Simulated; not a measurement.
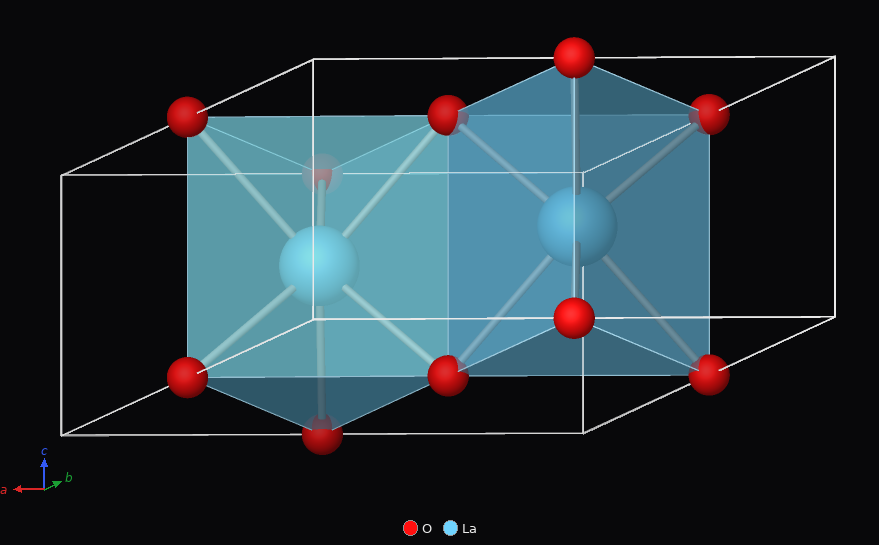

A polyhedral rendering, viewed from a general direction. Lines trace the edges of the unit cell.

Cell constants: a = 6.371 Å, b = 6.371 Å, c = 3.287 Å, α = 90.00°, β = 90.00°, γ = 120.00°.

The composition is La2O3.

### How many neighbours does La have, and of what kind?

Six O in a trigonal prismatic arrangement at about 2.5 Å.

### How do the bonded atoms link up through the crystal?

The bonds build a three-dimensional framework.

### Which coordination polyhedra are shown, and how do they join?

The polyhedra are LaO6 trigonal prisms; they share corners, edges and faces.

It goes back to a structure as deposited in the Crystallography Open Database. The cell was then strained or its atoms displaced on purpose. The program was used for an electronic-structure calculation on it.

The PBE single point with spin-orbit coupling behind this (5 atoms in its input) took 42 s of wall time on 4 threads of AMD EPYC 7R43 (Zen 3), with a peak memory of 1.4 GiB. The host was shared with other jobs. The program was a development build.
